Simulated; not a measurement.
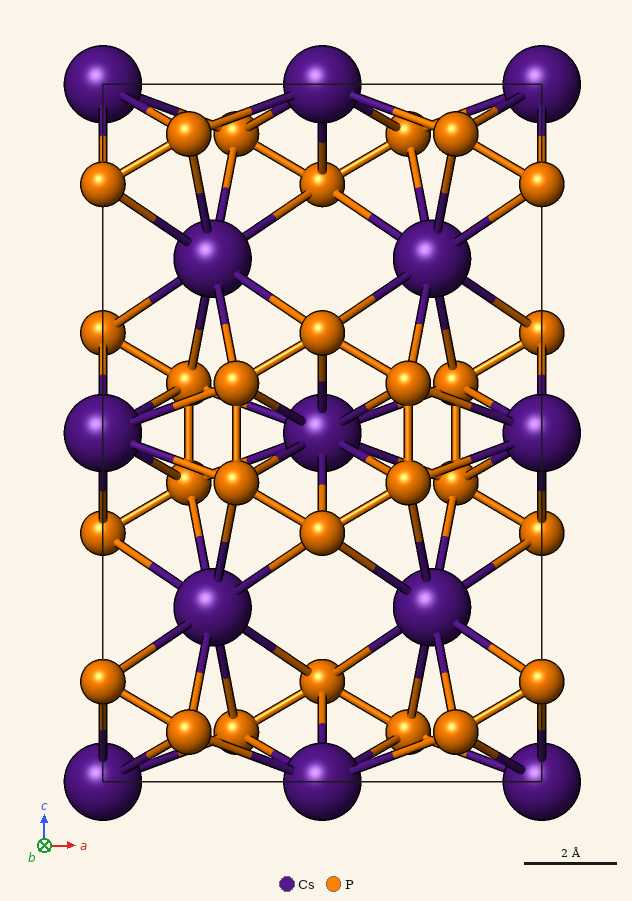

Structure drawing (ball-and-stick), viewed along the b axis. Thin lines show the conventional unit cell, with boundary atoms drawn in all their periodic places.

Lattice: a = 9.552 Å, b = 10.092 Å, c = 15.179 Å, α = 90.00°, β = 90.00°, γ = 90.00°.

The composition is Cs$_{2}$P$_{3}$.

> Which Bravais lattice does it have?

Face-centred orthorhombic.

> How many neighbours does P have, and of what kind?

Six Cs and two P (about 3.6 to 3.8 Å to Cs, 2.2 Å to P).

> How far does the bonding extend?

With all bonds counted the structure is a three-dimensional framework. Leaving out the bonds to Cs, what remains is separate P6 groups.

Shown is a structure as deposited in the Crystallography Open Database, scaled to 103.6 % of the listed volume, as it stood before any relaxation. A calculation with the program used it as input.

Time and hardware: the run behind this (10 atoms in its input) took 2 min on one thread (processor not recorded). The program was a development build.
